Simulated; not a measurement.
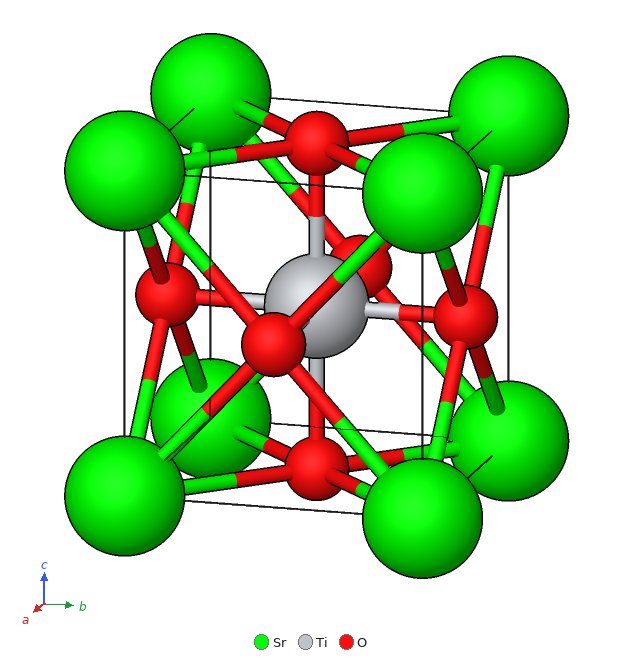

We look at a ball-and-stick model of the crystal slightly off an axis. The edges of the conventional unit cell are marked.

SrTiO₃, space group P4/mmm (No. 123), a = 3.719 Å, b = 3.719 Å, c = 4.039 Å, α = 90.00°, β = 90.00°, γ = 90.00°. It goes back to a structure listed in the Materials Project. The cell was then strained or its atoms displaced on purpose. It was run through an electronic-structure code as a DFT input.

This one geometry was computed with an electronic-structure code (DFT, plane waves, PAW) at three levels of theory: HSE06, r2SCAN and PBE. It was relaxed with r2SCAN and then strained.

Which level gives the highest pressure at this volume, and what does that say about its equilibrium volume?

Highest: PBE (20.4 GPa), which points to the largest equilibrium volume. Lowest, with the smallest volume: HSE06 (14.6 GPa). Levels within 0.5 GPa of each other can't be told apart.

How does the band gap change with the level of theory?

PBE: a gap of 1.82 eV, indirect; r2SCAN: a gap of 2.22 eV, indirect; HSE06: a gap of 3.32 eV, indirect.

Collect the results in a table.

| level | cutoff (eV) | k-mesh of the run's cell | gap (eV) | pressure (GPa) |
| --- | --- | --- | --- | --- |
| HSE06 | 420 | 4×4×4 | 3.32 | 14.6 |
| r2SCAN | 500 | 6×6×6 | 2.22 | 16.6 |
| PBE | 420 | 6×6×6 | 1.82 | 20.4 |

Gaps are taken on the k-mesh, the band path or extra points of each run.

Wall-clock times with 5 atoms in the input: PBE single point, 1.4 s; r2SCAN single point, 3.9 s; HSE06 single point, 23 s. They ran on 4 threads of Arm Neoverse V1. Launch command: `dft run input.yaml --threads 4 --pin off --max-ram 5529MiB --backend cpu --events-out ev --progress --plain --runs-dir out`. Each time covers all that its run computed. The hosts were shared, so the times are rough. The program was a development build.
